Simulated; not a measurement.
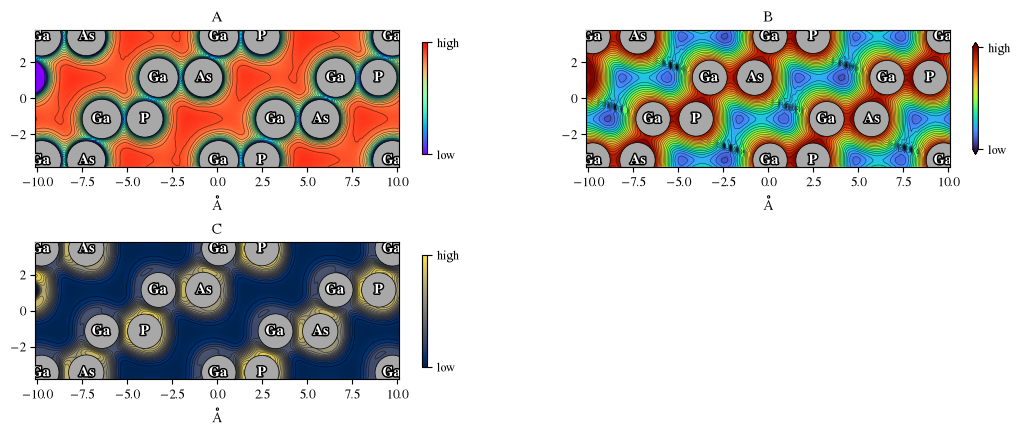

Ga₂AsP: 3 fields on the (110) plane of the conventional cell, with unlabelled colour scales. Grey discs cover the atomic cores.

Space group R3m; a cell that goes back to a database of computed crystals (as listed there, or changed since), not necessarily the ambient phase; PAW files of the earlier set (soft_1).

Theory: DFT PBE, scalar-relativistic, plane waves, PAW.

Question: Which field does each panel show? The fields are: electron localisation function, electrostatic potential energy of an electron and valence pseudo-density.

Answer: Panel A: electrostatic potential energy of an electron (low next to the atoms, rising into the space between them). Panel B: valence pseudo-density. Panel C: electron localisation function. From the grid: Ga–P (2.39 Å): ρ is about 0.52 e/Å³ halfway; the ELF peaks at about 0.90 between the atoms; a shared electron pair. Ga–As (2.45 Å): ρ is about 0.49 e/Å³ halfway; the ELF peaks at about 0.80 between the atoms, as expected for localised, covalent bonding.

A run of the PBE single point behind this (4 atoms in its input) needed 68 s of wall time on one thread of Arm Neoverse N1, with a peak memory of 0.42 GiB. The host was shared with other jobs. The program was a development build.
